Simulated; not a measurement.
## Electronic structure of Ge in real space

```xyz
8
Lattice="-3.9969 0.0000 0.0000 0.0000 0.0000 -6.5963 0.0000 -6.9229 0.0000" Properties=species:S:1:pos:R:3 pbc="T T T"
Ge   -0.3300   -2.5551   -6.1814
Ge   -2.3285   -6.0166   -6.1814
Ge   -1.6685   -0.9063   -2.8832
Ge   -3.6670   -4.3678   -2.8832
Ge   -3.6670   -2.0601   -3.7131
Ge   -1.6685   -5.5216   -3.7131
Ge   -2.3285   -1.4013   -0.4150
Ge   -0.3300   -4.8628   -0.4150
```

Space group P2₁; a point of a scan over the structure, not its minimum; a cell that goes back to a database of computed crystals (as listed there, or changed since), not necessarily the ambient phase; not relaxed (largest force 0.7 eV/Å); PAW files of the earlier set (soft_1).

The calculation used DFT PBEsol, scalar-relativistic, plane waves, PAW.

In a PAW calculation such maps are meaningful between the atoms, not at the nuclei.

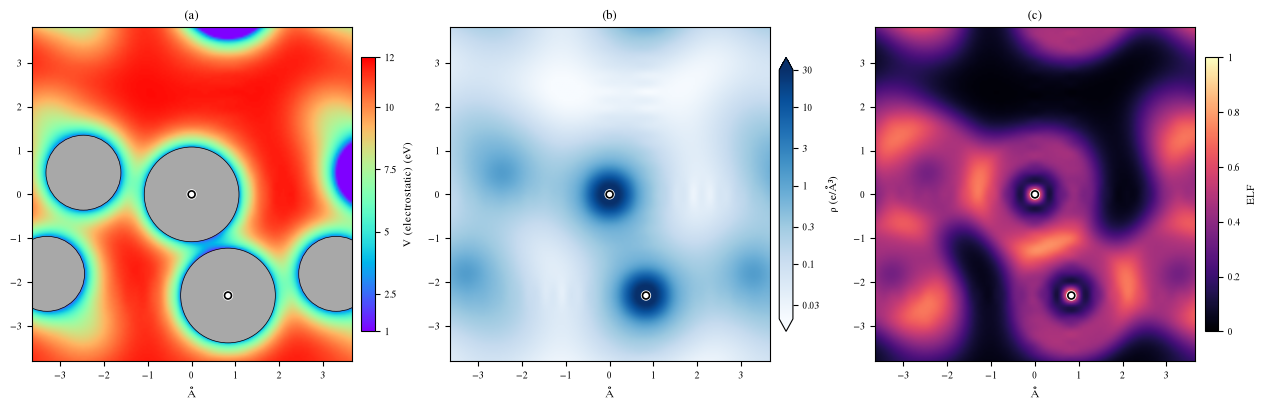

Figure 1. (a) electrostatic potential (local pseudopotential plus Hartree) felt by an electron; (b) valence charge density (pseudo); (c) electron localisation function on the (100) plane of the calculation cell. Circles mark the nuclei in the plane (Ge). Grey discs cover the atomic cores in the potential map.

Describe what can be read from this map.

Answer. Atoms in the plane: Ge.
Atoms just off the plane (Ge, 0.7 Å away) can leave unmarked features too.
Ge–Ge (2.45 Å): the density is about 0.5 e/Å³ at the midpoint; the ELF peaks at about 0.75 between the atoms.
Between the atoms the lowest density in this plane is 0.02 e/Å³.
The features right at Ge lie inside the PAW spheres, where the map follows smoothed inner orbitals and isn't to be read closely.
Outside the cores the potential energy rises away from the atoms and is highest about 2.4 Å from the nearest atoms; its zero is arbitrary.

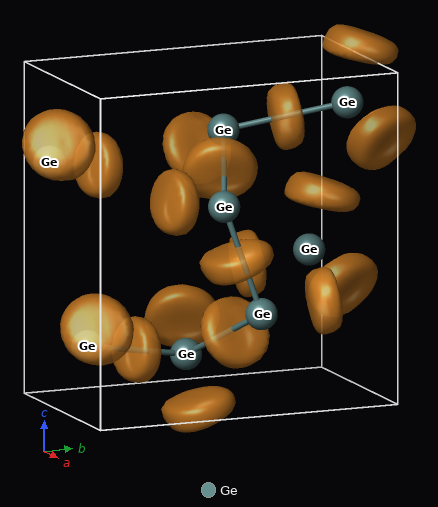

Figure 2. Isosurface of the electron localisation function at 0.6 (orange), seen slightly off an axis. Core shells and regions of very low density are left out. Sticks mark near contacts.

Where are the electrons localised?

Answer. The ELF exceeds this value in 16 regions between bonded Ge–Ge atoms, counted in one cell of 8 atoms. Regions shared between cells count once. Along the contacts the grid gives the following. Ge–Ge (2.60 Å): the ELF peaks at about 0.75 between the atoms.

Does the calculation make it a metal, or give it a gap?

Answer. It is gapless in this calculation (a metal or semimetal).

A run of the PBEsol single point behind this (8 atoms in its input) took 76 s (wall time) on 4 threads of Arm Neoverse V1, with a peak memory of 1.3 GiB. Launch command: `dft run input.yaml --threads 4 --pin off --max-ram 8192MiB --backend cpu --events-out ev --progress --plain --runs-dir out`. The host was shared with other jobs. The program was a development build.
